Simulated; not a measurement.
# Geometry relaxation, with input and output: Ge$_{5}$H$_{2}$ (part 1 of 2)

Ge$_{5}$H$_{2}$ (slab, 7 atoms in the cell), computed with DFT PBE+D3(BJ), scalar-relativistic, plane waves, PAW, no spin polarisation.

The structure derives from an entry of the Crystallography Open Database. The input holds or restrains some coordinates.

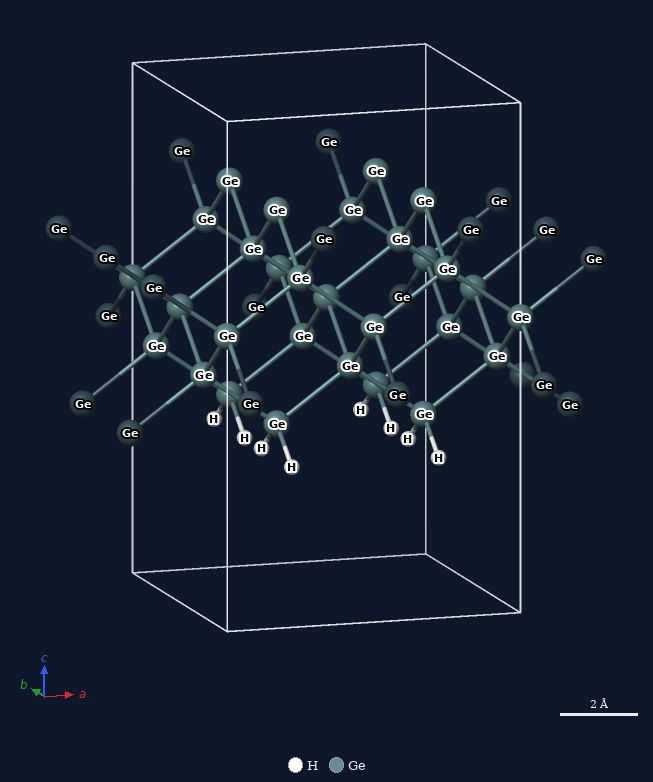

Figure 1. The starting structure (ball-and-stick view of the 2 × 2 repeat of the cell, with the vacuum cut short, seen slightly off an axis; neighbours outside the cell are drawn fainter). An atom can appear more than once, as a periodic image.

## The input
```yaml
crystal:
  lattice:
    - [4.0300782715, 0.0, 0.0]
    - [0.0, 4.0300782715, 0.0]
    - [0.0, 0.0, 23.6116833489]
  atoms:
    - { symbol: H, position: [0.5, 0.8201104081, 0.3599912753] }
    - { symbol: H, position: [0.5, 0.1798895919, 0.3599912753] }
    - { symbol: Ge, position: [0.5, 0.5, 0.3986285883] }
    - { symbol: Ge, position: [0.0, 0.5, 0.4589736224] }
    - { symbol: Ge, position: [0.0, 0.0, 0.5193186565] }
    - { symbol: Ge, position: [0.5, 0.0, 0.5796636906] }
    - { symbol: Ge, position: [0.5, 0.5, 0.6400087247] }
basis:
  ecutwfc: 420
kpoints:
  mp_grid: { grid: [7, 7, 1] }
hamiltonian:
  xc: pbe
  dispersion: d3bj
scf:
  occupations: { method: gaussian, width: 0.1 }
output:
  forces: true
  eigenvalues: true
  write_density: true
  write_potential: true
  elf: true
  volumetric_format: npy
relax:
  adjacent_minimum: "off"
  f_tol: 0.03
  max_steps: 70
  constraints: [{ sites: [0, 1, 2, 3] }]
efield:
  axis: 3
  dipole_correction: true
```

Hardware: 1 thread of Intel Xeon @ 2.50GHz (Skylake/Cascade Lake), 189 GiB of memory available, shared host.

Run as:
```bash
dft run input.yaml --threads 1 --pin off --max-ram 2560MiB --backend cpu --events-out ev --progress --plain --runs-dir out
```

## Log
```
Engine: dft, x86_64-unknown-linux-gnu
Pseudopotentials: kind: paw
Pseudopotential: H, paw, valence charge 1, recommended cutoff 420 eV (normal), H.paw
Pseudopotential: Ge, paw, valence charge 14, recommended cutoff 420 eV (normal), Ge.paw
Functional definition: PBE
  parameter kappa = 0.804
  parameter beta = 0.06672455060314922
  exchange = pbe_x(kappa = kappa, mu = beta*pi^2/3)
  correlation = pbe_c(beta = beta)
Crystal: 7 atoms, lattice volume = 383.490 Å³
Basis set: ecut = 420 eV, 7511 PW (Γ), exchange–correlation on 54×54×320 points (8 copies of the dense FFT grid, shifted against one another)
Bands: 44, of which v1, the nominal top of the filled ones, is band 36 counted from 1 (35 counted from 0)
Symmetry: 4 space group operations
Space group: Pmm2 (ITA 25), of the structure as read, at distance tolerance 7.3e-5 Å
k-points: 16 of 49
Non-local potential: H, projectors of the file, l = 0: 2, l = 1: 1
Non-local potential: Ge, projectors of the file, l = 0: 2, l = 1: 2, l = 2: 3, l = 3: 1
PAW form: soft (Blöchl's): semilocal exchange-correlation on the pseudo side does not see the compensation charge
PAW one-centre angular grid: H, 110 points (default); XC on 64 Gauss nodes
PAW one-centre angular grid: Ge, 590 points (default); XC on 64 Gauss nodes
Initial density: superposition of atomic densities (neutral atoms: chi_scale 0, normalization atom), corrected by the library's trained network
Initial wavefunctions: pseudopotential atomic-orbital guess
Functional: x = pbe(κ = 0.804, μ = 0.2195149727645171), c = pbe(β = 0.06672455060314922)
SCF iter   1: F=—  HF=-21505.665934 eV  |F-HF|=—  |Δ(HF+E_count)|=         —  Δρ=2.17e-3  dr2=1.84e-1  ethr=1.77e-3  p=-0.055 e·Å  D=-2.59e-2 V/Å  ΔV_dip=0.61 eV  dr2_dipole=5.41e-2  V_vac-E_F(+/−)=5.05/4.43 eV  ⟨swp⟩=7.4  Hψ=2845  notcnv=0  defer=1
efield: sawtooth ramp at fractional position 0.9500 (placed from the atoms, in the widest stretch of the axis that holds none; the zero of the levels goes with the place), width 0.1000; the density the first Hamiltonian is built on has a dipole p = -0.055 e·Å; the dipole correction subtracts the counter field D = -2.59e-2 V/Å, which shifts the + side's vacuum level by +0.61 eV against the − side's; the planar-averaged density in the ramp window peaks in size at 4.0e-5 e/Å³
preconditioner: auto → LDOS  [metal: Δε(μ)=0.021 eV  Ē_g=21.732 eV  σ=0.100 eV  W_gap=0.12  n_scr=58 (ndim 8)  ℏωp=16.1 eV  f_vac=0.620  D(μ)=3.15/eV (n_scr^D=8)  β→1.0]
SCF iter   2: F=—  HF=-21505.651037 eV  |F-HF|=—  |Δ(HF+E_count)|=   1.49e-2  Δρ=1.14e-3  dr2=2.89e-2  ethr=2.55e-4  p=-0.053 e·Å  D=-2.50e-2 V/Å  ΔV_dip=0.59 eV  dr2_dipole=7.13e-3  V_vac-E_F(+/−)=5.14/4.55 eV  ⟨swp⟩=1.9  Hψ=864  notcnv=0  defer=45
SCF iter   3: F=—  HF=-21505.649776 eV  |F-HF|=—  |Δ(HF+E_count)|=   1.26e-3  Δρ=8.91e-4  dr2=9.47e-3  ethr=4.02e-5  p=-0.049 e·Å  D=-2.29e-2 V/Å  ΔV_dip=0.54 eV  dr2_dipole=2.05e-3  V_vac-E_F(+/−)=5.13/4.59 eV  ⟨swp⟩=2.0  Hψ=1092  notcnv=0  defer=45
SCF iter   4: F=—  HF=-21505.647787 eV  |F-HF|=—  |Δ(HF+E_count)|=   1.99e-3  Δρ=2.81e-4  dr2=8.17e-4  ethr=1.32e-5  p=-0.047 e·Å  D=-2.21e-2 V/Å  ΔV_dip=0.52 eV  dr2_dipole=1.89e-4  V_vac-E_F(+/−)=5.12/4.60 eV  ⟨swp⟩=2.0  Hψ=1236  notcnv=0  defer=45
SCF iter   5: F=—  HF=-21505.647568 eV  |F-HF|=—  |Δ(HF+E_count)|=   2.19e-4  Δρ=1.07e-4  dr2=8.22e-5  ethr=1.13e-6  p=-0.045 e·Å  D=-2.13e-2 V/Å  ΔV_dip=0.50 eV  dr2_dipole=4.40e-6  V_vac-E_F(+/−)=5.12/4.62 eV  ⟨swp⟩=2.0  Hψ=1252  notcnv=0  defer=45
SCF iter   6: F=-21505.647572 eV  HF=-21505.647572 eV  |F-HF|=9.18e-8  |Δ(HF+E_count)|=   4.81e-6  Δρ=2.74e-5  dr2=4.43e-6  ethr=3.12e-8  p=-0.045 e·Å  D=-2.10e-2 V/Å  ΔV_dip=0.50 eV  dr2_dipole=1.83e-7  V_vac-E_F(+/−)=5.12/4.62 eV  ⟨swp⟩=18.3  Hψ=7074  notcnv=0
SCF 1 converged in 6 iterations: F = -21505.647572 eV  dr2 = 4.43e-6
  greatest PAW one-centre occupation: 0.998 electrons in one spin orbital (limit 2), on the Ge atom at site 6 (counted from 0), in its partial waves of l = 2
relax step   1: F+E_penalty+E_count = -21505.64757228 eV  Δ(F+E_penalty+E_count) = +0.000e0 eV  max|allowed force component| = 2.575e-1 eV/Å  Δτ_max = 0.0000 Å  (6 SCF iters, dr2 threshold 2.25e-5 eV, accepted)
Initial density: handed on by an earlier stage of this run
Initial wavefunctions: those handed on with the density
iter 1 solved again at ethr=3.05e-6 eV; its pass at ethr=3.10e-3 eV (dr2=2.20e-3 eV) is discarded
SCF iter   1: F=—  HF=-21505.654547 eV  |F-HF|=—  |Δ(HF+E_count)|=         —  Δρ=8.54e-4  dr2=2.32e-3  ethr=3.05e-6  p=-0.045 e·Å  D=-2.10e-2 V/Å  ΔV_dip=0.50 eV  dr2_dipole=3.13e-5  V_vac-E_F(+/−)=5.12/4.62 eV  ⟨swp⟩=2.1  Hψ=2043  notcnv=0  defer=50
efield: sawtooth ramp at fractional position 0.9500 (handed on by an earlier solve), width 0.1000; the density the first Hamiltonian is built on has a dipole p = -0.045 e·Å; the dipole correction subtracts the counter field D = -2.10e-2 V/Å, which shifts the + side's vacuum level by +0.50 eV against the − side's; the planar-averaged density in the ramp window peaks in size at 8.8e-6 e/Å³
preconditioner: auto → LDOS  [metal: Δε(μ)=0.057 eV  Ē_g=21.725 eV  σ=0.100 eV  W_gap=0.31  n_scr=58 (ndim 8)  ℏωp=16.1 eV  f_vac=0.617  D(μ)=3.16/eV (n_scr^D=8)  β→1.0]
SCF iter   2: F=—  HF=-21505.654296 eV  |F-HF|=—  |Δ(HF+E_count)|=   2.51e-4  Δρ=1.56e-4  dr2=1.55e-4  ethr=3.05e-6  p=-0.044 e·Å  D=-2.10e-2 V/Å  ΔV_dip=0.50 eV  dr2_dipole=1.40e-5  V_vac-E_F(+/−)=5.12/4.62 eV  ⟨swp⟩=2.0  Hψ=815  notcnv=0  defer=50
SCF iter   3: F=—  HF=-21505.654365 eV  |F-HF|=—  |Δ(HF+E_count)|=   6.92e-5  Δρ=8.95e-5  dr2=5.10e-5  ethr=2.16e-7  p=-0.044 e·Å  D=-2.09e-2 V/Å  ΔV_dip=0.49 eV  dr2_dipole=2.81e-6  V_vac-E_F(+/−)=5.12/4.63 eV  ⟨swp⟩=2.0  Hψ=1232  notcnv=0  defer=50
SCF iter   4: F=—  HF=-21505.654350 eV  |F-HF|=—  |Δ(HF+E_count)|=   1.49e-5  Δρ=3.48e-5  dr2=1.08e-5  ethr=7.08e-8  p=-0.045 e·Å  D=-2.10e-2 V/Å  ΔV_dip=0.50 eV  dr2_dipole=1.78e-6  V_vac-E_F(+/−)=5.12/4.63 eV  ⟨swp⟩=2.0  Hψ=1231  notcnv=0  defer=50
SCF iter   5: F=-21505.654347 eV  HF=-21505.654351 eV  |F-HF|=3.74e-6  |Δ(HF+E_count)|=   9.85e-7  Δρ=1.27e-5  dr2=3.70e-6  ethr=5.76e-9  p=-0.045 e·Å  D=-2.10e-2 V/Å  ΔV_dip=0.50 eV  dr2_dipole=7.78e-7  V_vac-E_F(+/−)=5.12/4.63 eV  ⟨swp⟩=17.2  Hψ=6522  notcnv=0
SCF 2 converged in 5 iterations: F = -21505.654347 eV  dr2 = 3.70e-6
relax step   2: F+E_penalty+E_count = -21505.65434737 eV  Δ(F+E_penalty+E_count) = -6.775e-3 eV  max|allowed force component| = 9.449e-2 eV/Å  Δτ_max = 0.0563 Å  (5 SCF iters, dr2 threshold 4.14e-6 eV, accepted)
SCF iter   1: F=—  HF=-21505.655419 eV  |F-HF|=—  |Δ(HF+E_count)|=         —  Δρ=3.27e-4  dr2=3.52e-4  ethr=2.61e-6  p=-0.045 e·Å  D=-2.10e-2 V/Å  ΔV_dip=0.50 eV  dr2_dipole=2.28e-10  V_vac-E_F(+/−)=5.11/4.62 eV  ⟨swp⟩=2.4  Hψ=1474  notcnv=0  defer=47
efield: sawtooth ramp at fractional position 0.9500 (handed on by an earlier solve), width 0.1000; the density the first Hamiltonian is built on has a dipole p = -0.045 e·Å; the dipole correction subtracts the counter field D = -2.10e-2 V/Å, which shifts the + side's vacuum level by +0.50 eV against the − side's; the planar-averaged density in the ramp window peaks in size at 7.2e-6 e/Å³
preconditioner: auto → LDOS  [metal: Δε(μ)=0.023 eV  Ē_g=21.720 eV  σ=0.100 eV  W_gap=0.13  n_scr=58 (ndim 8)  ℏωp=16.1 eV  f_vac=0.616  D(μ)=3.23/eV (n_scr^D=8)  β→1.0]
SCF iter   2: F=—  HF=-21505.655367 eV  |F-HF|=—  |Δ(HF+E_count)|=   5.27e-5  Δρ=9.37e-5  dr2=5.62e-5  ethr=4.89e-7  p=-0.045 e·Å  D=-2.12e-2 V/Å  ΔV_dip=0.50 eV  dr2_dipole=2.16e-7  V_vac-E_F(+/−)=5.12/4.62 eV  ⟨swp⟩=2.4  Hψ=1393  notcnv=0  defer=49
SCF iter   3: F=—  HF=-21505.655413 eV  |F-HF|=—  |Δ(HF+E_count)|=   4.60e-5  Δρ=3.99e-5  dr2=9.94e-6  ethr=7.80e-8  p=-0.045 e·Å  D=-2.12e-2 V/Å  ΔV_dip=0.50 eV  dr2_dipole=9.29e-7  V_vac-E_F(+/−)=5.12/4.62 eV  ⟨swp⟩=2.0  Hψ=1232  notcnv=0  defer=49
SCF iter   4: F=—  HF=-21505.655411 eV  |F-HF|=—  |Δ(HF+E_count)|=   1.87e-6  Δρ=1.25e-5  dr2=1.41e-6  ethr=1.38e-8  p=-0.045 e·Å  D=-2.13e-2 V/Å  ΔV_dip=0.50 eV  dr2_dipole=3.03e-7  V_vac-E_F(+/−)=5.13/4.62 eV  ⟨swp⟩=2.0  Hψ=1231  notcnv=0  defer=49
SCF iter   5: F=—  HF=-21505.655411 eV  |F-HF|=—  |Δ(HF+E_count)|=   2.18e-7  Δρ=5.69e-6  dr2=2.05e-7  ethr=1.96e-9  p=-0.045 e·Å  D=-2.14e-2 V/Å  ΔV_dip=0.50 eV  dr2_dipole=2.64e-8  V_vac-E_F(+/−)=5.13/4.62 eV  ⟨swp⟩=2.0  Hψ=1231  notcnv=0  defer=49
SCF iter   6: F=-21505.655411 eV  HF=-21505.655411 eV  |F-HF|=9.17e-9  |Δ(HF+E_count)|=   1.25e-8  Δρ=1.03e-6  dr2=1.75e-8  ethr=1.39e-10  p=-0.045 e·Å  D=-2.14e-2 V/Å  ΔV_dip=0.51 eV  dr2_dipole=5.36e-9  V_vac-E_F(+/−)=5.13/4.62 eV  ⟨swp⟩=14.9  Hψ=5327  notcnv=0
SCF 3 converged in 6 iterations: F = -21505.655411 eV  dr2 = 1.75e-8
relax step   3: F+E_penalty+E_count = -21505.65541091 eV  Δ(F+E_penalty+E_count) = -1.064e-3 eV  max|allowed force component| = 3.904e-2 eV/Å  Δτ_max = 0.0138 Å  (6 SCF iters, accepted)
SCF iter   1: F=—  HF=-21505.655712 eV  |F-HF|=—  |Δ(HF+E_count)|=         —  Δρ=3.95e-4  dr2=4.36e-4  ethr=8.64e-6  p=-0.045 e·Å  D=-2.14e-2 V/Å  ΔV_dip=0.51 eV  dr2_dipole=6.24e-6  V_vac-E_F(+/−)=5.12/4.61 eV  ⟨swp⟩=2.0  Hψ=1216  notcnv=0  defer=47
efield: sawtooth ramp at fractional position 0.9500 (handed on by an earlier solve), width 0.1000; the density the first Hamiltonian is built on has a dipole p = -0.045 e·Å; the dipole correction subtracts the counter field D = -2.14e-2 V/Å, which shifts the + side's vacuum level by +0.51 eV against the − side's; the planar-averaged density in the ramp window peaks in size at 3.6e-6 e/Å³
preconditioner: auto → LDOS  [metal: Δε(μ)=0.075 eV  Ē_g=21.714 eV  σ=0.100 eV  W_gap=0.37  n_scr=58 (ndim 8)  ℏωp=16.1 eV  f_vac=0.615  D(μ)=3.25/eV (n_scr^D=8)  β→1.0]
SCF iter   2: F=—  HF=-21505.655678 eV  |F-HF|=—  |Δ(HF+E_count)|=   3.43e-5  Δρ=9.96e-5  dr2=8.60e-5  ethr=6.05e-7  p=-0.046 e·Å  D=-2.15e-2 V/Å  ΔV_dip=0.51 eV  dr2_dipole=3.32e-6  V_vac-E_F(+/−)=5.12/4.62 eV  ⟨swp⟩=2.4  Hψ=1395  notcnv=0  defer=48
SCF iter   3: F=—  HF=-21505.655722 eV  |F-HF|=—  |Δ(HF+E_count)|=   4.44e-5  Δρ=4.61e-5  dr2=1.82e-5  ethr=1.19e-7  p=-0.046 e·Å  D=-2.15e-2 V/Å  ΔV_dip=0.51 eV  dr2_dipole=3.96e-6  V_vac-E_F(+/−)=5.13/4.62 eV  ⟨swp⟩=2.0  Hψ=1234  notcnv=0  defer=48
SCF iter   4: F=—  HF=-21505.655720 eV  |F-HF|=—  |Δ(HF+E_count)|=   1.64e-6  Δρ=1.72e-5  dr2=4.41e-6  ethr=2.53e-8  p=-0.046 e·Å  D=-2.17e-2 V/Å  ΔV_dip=0.51 eV  dr2_dipole=1.27e-6  V_vac-E_F(+/−)=5.13/4.62 eV  ⟨swp⟩=2.0  Hψ=1142  notcnv=0  defer=48
SCF iter   5: F=—  HF=-21505.655721 eV  |F-HF|=—  |Δ(HF+E_count)|=   2.19e-7  Δρ=9.04e-6  dr2=6.38e-7  ethr=6.12e-9  p=-0.046 e·Å  D=-2.17e-2 V/Å  ΔV_dip=0.51 eV  dr2_dipole=1.33e-7  V_vac-E_F(+/−)=5.13/4.62 eV  ⟨swp⟩=2.0  Hψ=1232  notcnv=0  defer=48
SCF iter   6: F=-21505.655720 eV  HF=-21505.655720 eV  |F-HF|=5.49e-8  |Δ(HF+E_count)|=   1.07e-7  Δρ=1.60e-6  dr2=7.43e-8  ethr=1.39e-10  p=-0.046 e·Å  D=-2.18e-2 V/Å  ΔV_dip=0.51 eV  dr2_dipole=3.02e-8  V_vac-E_F(+/−)=5.13/4.62 eV  ⟨swp⟩=13.2  Hψ=5195  notcnv=0
SCF 4 converged in 6 iterations: F = -21505.655720 eV  dr2 = 7.43e-8
relax step   4: F+E_penalty+E_count = -21505.65572044 eV  Δ(F+E_penalty+E_count) = -3.095e-4 eV  max|allowed force component| = 9.927e-3 eV/Å  Δτ_max = 0.0182 Å  (6 SCF iters, accepted)
```

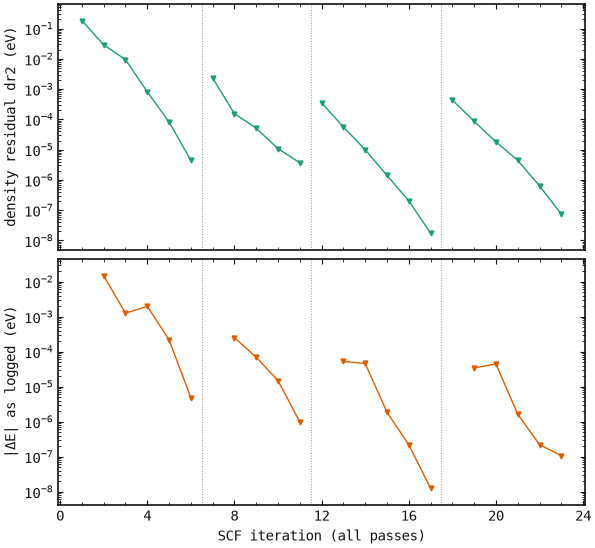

Figure 2. Convergence of the self-consistent field: density residual dr2 and size of the energy change against the SCF iteration. The dotted lines part the SCF passes of the relaxation: geometry steps, rejected trials and re-solves on a re-selected basis. The passes take 6, 5, 6 and 6 iterations.

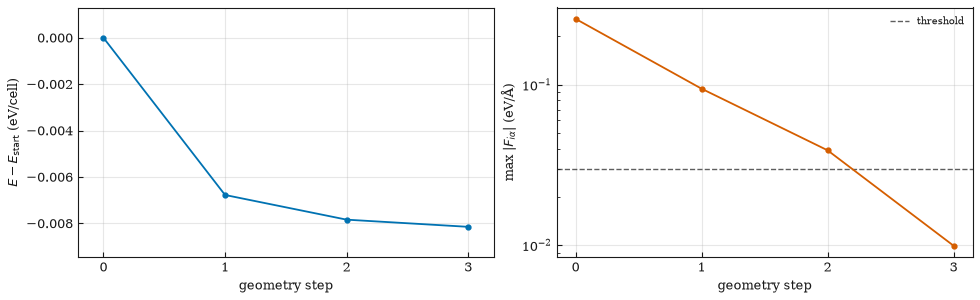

Figure 3. Progress of the restrained relaxation, step by step (the first geometry is step 0 here and step 1 in the log).

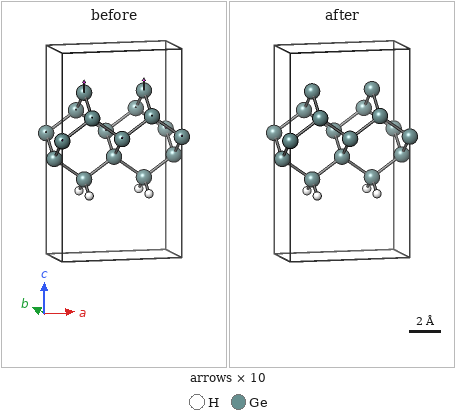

Figure 4. Before (left) and after (right) the restrained relaxation, at one scale (ball-and-stick view of the 2 × 1 repeat of the cell, with the vacuum cut short, seen slightly off an axis). The pink arrows give the displacements, magnified 10 times. The energy falls by 8.1 meV per cell of the calculation in 3 geometry steps. The largest force component left free by the constraints goes from 0.26 to 0.0099 eV/Å. The largest move is that of Ge7, 0.088 Å. H stays in place. The cell stays as it was. Among the contacts that change: Ge6–Ge7 2.468 → 2.511 Å, Ge4–Ge5 2.468 → 2.478 Å. Among the angles that change: Ge7–Ge6–Ge7 109.5° → 106.7°. (Atoms are counted from 1 in the order of the input.)

Run time: the PBE+D3(BJ) relaxation behind this (7 atoms in its input) took 3.1 min (wall time) on one thread of Intel Xeon at 2.5 GHz (Skylake/Cascade Lake). The machine was shared, so the time is rough. The program was a development build.
